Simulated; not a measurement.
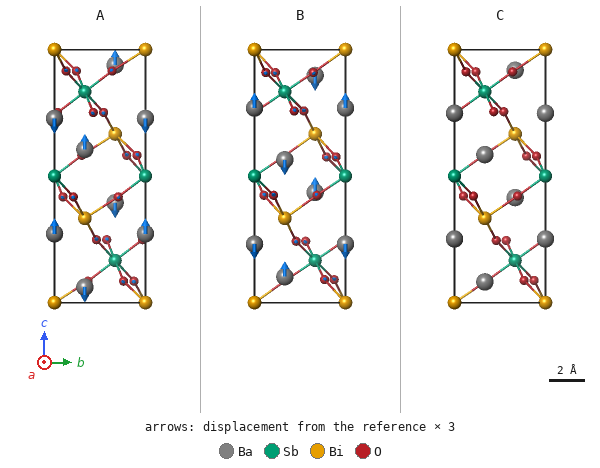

A scan of crystalline Ba2BiSbO6 (R-3): a normal mode at the zone centre is frozen in with the cell fixed, the amplitude being the largest displacement of an atom. The picture is a ball-and-stick view of the conventional cell (3 times the calculation's cell), seen along the a axis. Blue arrows: displacements from the reference. Lengths and directions refer to the drawn axes.

These are results of DFT PBEsol, scalar-relativistic, plane waves, PAW, not measurements. Set-up: plane-wave cutoff 420 eV; k-point mesh 6 × 6 × 6; occupations gaussian; smearing width 0.05 eV; no spin polarisation. Energies (free energies at the smearing named) are counted from the relaxed crystal.

Order these geometries by energy, lowest first.

Lowest first: C (the amplitude 0.00 Å, 0 meV/cell), B (the amplitude 0.30 Å, 374 meV/cell), A (the amplitude −0.30 Å, 445 meV/cell). Over the whole scan: the harmonic wavenumber of the mode is 88 cm⁻¹, a stable vibration. The lowest computed point lies at the amplitude 0.00 Å (0 meV/cell). The end points stand at 445 meV/cell (−0.30 Å) and 374 meV/cell (0.30 Å). The well is lopsided: at ±0.3000 Å the energy is 1.2 times higher on the negative side. The distortion keeps the space group R-3.

Wall-clock times, where recorded: PBEsol single point (10 runs, 10 atoms), 5.3 to 7.9 s each; PBEsol phonon run, 3.7 min. They ran on 2 threads of Intel Xeon 6975P-C (Granite Rapids). Launch command: `dft run input.yaml --threads 2 --pin off --max-ram 5120MiB --backend cpu --events-out ev --progress --plain --runs-dir out`. Each time covers all that its run computed. The hosts were shared, and the program was a development build.
